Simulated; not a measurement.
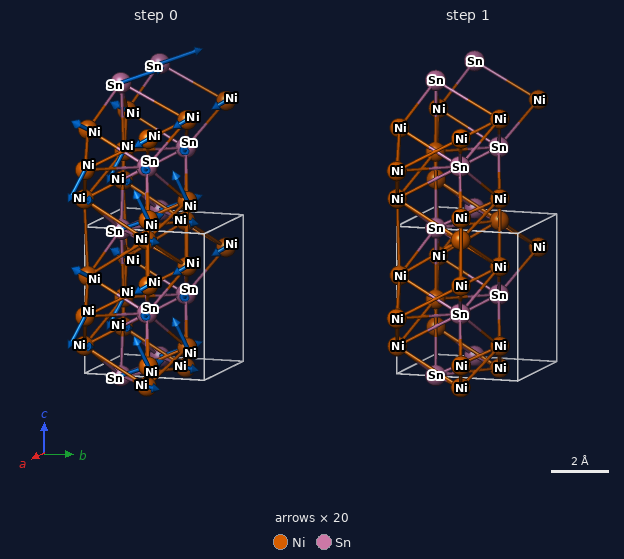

The structure of solid Ni3Sn (set up in P1) before (left) and after (right) a relaxation, at one scale. The blue arrows give the displacements (the part carried along by the change of the cell is left out), magnified 20 times.

Style: ball-and-stick. Shown: the cell of the calculation, reduced to other axes, repeated 2 × 1 × 2 with one cell outlined, slightly off an axis. Lengths and directions refer to the drawn axes.

Case: input fault: a relaxation cut at too few steps.

All numbers below come from DFT PBE, scalar-relativistic, plane waves, PAW. (plane-wave cutoff 420 eV; k-point mesh 6 × 4 × 4; occupations gaussian; smearing width 0.1 eV; no spin polarisation; cell and atoms relaxed; force threshold 0.005 eV/Å; at most 2 steps)

Question: Summarise the run.

Answer: The relaxation stopped without meeting its thresholds, so the last structure isn't shown to be converged. It used up its limit of 2 steps. A Sn atom moves most relative to the cell: 0.083 Å along [−2 3 1]. Largest moves by element: Sn 0.083 Å, Ni 0.067 Å. The volume changes by +2.7 %, with a 4.225 → 4.252 Å (+0.7 %), b 4.497 → 4.560 Å (+1.4 %), c 5.278 → 5.312 Å (+0.6 %), α 90.0° → 90.1°, β 90.0° → 90.3°, γ 90.0° → 89.7°. Near-neighbour distances that change, for instance: Ni–Sn 2.400 → 2.527 Å, Ni–Sn 2.371 → 2.491 Å, Ni–Sn 2.460 → 2.562 Å, Ni–Sn 2.491 → 2.585 Å. The space group stays P1 (No. 1). The energy falls by 72.5 meV per atom in 1 geometry step. The largest force component goes from 2.6 to 1.2 eV/Å. Pressure: 11.28 GPa at the start and 3.42 GPa at the end.

The PBE cell relaxation behind this (8 atoms in its input) lasted 75 s of wall time on 2 threads of Intel Xeon at 2.7 GHz, with a peak memory of 0.65 GiB. The command was `dft run input.yaml --threads 2 --pin off --max-ram 5120MiB --backend cpu --events-out ev --progress --plain --runs-dir out`. The host was shared, so the time is rough. The program was a development build.
